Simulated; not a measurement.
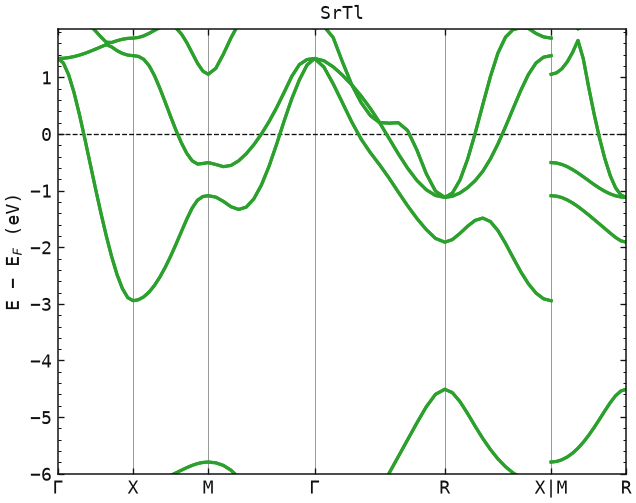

Band structure. Energies are counted from the Fermi level.

The input:

```yaml
crystal:
  lattice:
    - [4.032, 0.0, 0.0]
    - [0.0, 4.032, 0.0]
    - [0.0, 0.0, 4.032]
  atoms:
    - { symbol: Tl, position: [0.5, 0.5, 0.5] }
    - { symbol: Sr, position: [0.0, 0.0, 0.0] }
hamiltonian:
  xc: pbesol
  pseudopotentials: { kind: paw_fr }
magnetization:
  noncollinear: true
  spin_orbit: true
kpoints:
  mp_grid: { grid: [7, 7, 7] }
  band_path:
    path:
      - [[0.0, 0.0, 0.0], [0.0, 0.5, 0.0], [0.5, 0.5, 0.0], [0.0, 0.0, 0.0], [0.5, 0.5, 0.5], [0.0, 0.5, 0.0]]
      - [[0.5, 0.5, 0.0], [0.5, 0.5, 0.5]]
    npoints: 14
scf:
  occupations: { method: fermi_dirac, width: 0.05 }
  n_extra_bands: 6
output:
  forces: true
  stress: true
  eigenvalues: true
  fatbands: false
  write_density: true
  write_potential: true
  elf: true
  volumetric_format: npy
```

System: CsCl-type SrTl, space group Pm-3m (No. 221), 2 atoms in the cell.

Level of theory: PBEsol, built-in PAW, spin-orbit coupling, no magnetisation, 7×7×7 k mesh, 420 eV cutoff, Fermi-Dirac smearing of 0.05 eV.

Q: Metal, semiconductor or insulator?

A: A metal: 6 spinor bands cross the Fermi level along this path (the two partners of a degenerate pair count as two).

Q: On which lines of the path do bands cross the Fermi level?

A: Bands cross the Fermi level on every line of the path.

The PAW data sets were made with another functional.

Run time: the PBEsol band structure with spin-orbit coupling behind this (2 atoms in its input) took 19 s on 2 threads of Arm Neoverse V1, with a peak memory of 0.48 GiB. Launch command: `dft run input.yaml --threads 2 --pin off --max-ram 5632MiB --backend cpu --events-out ev --progress --plain --runs-dir out`. The host was shared, and the program was a development build.
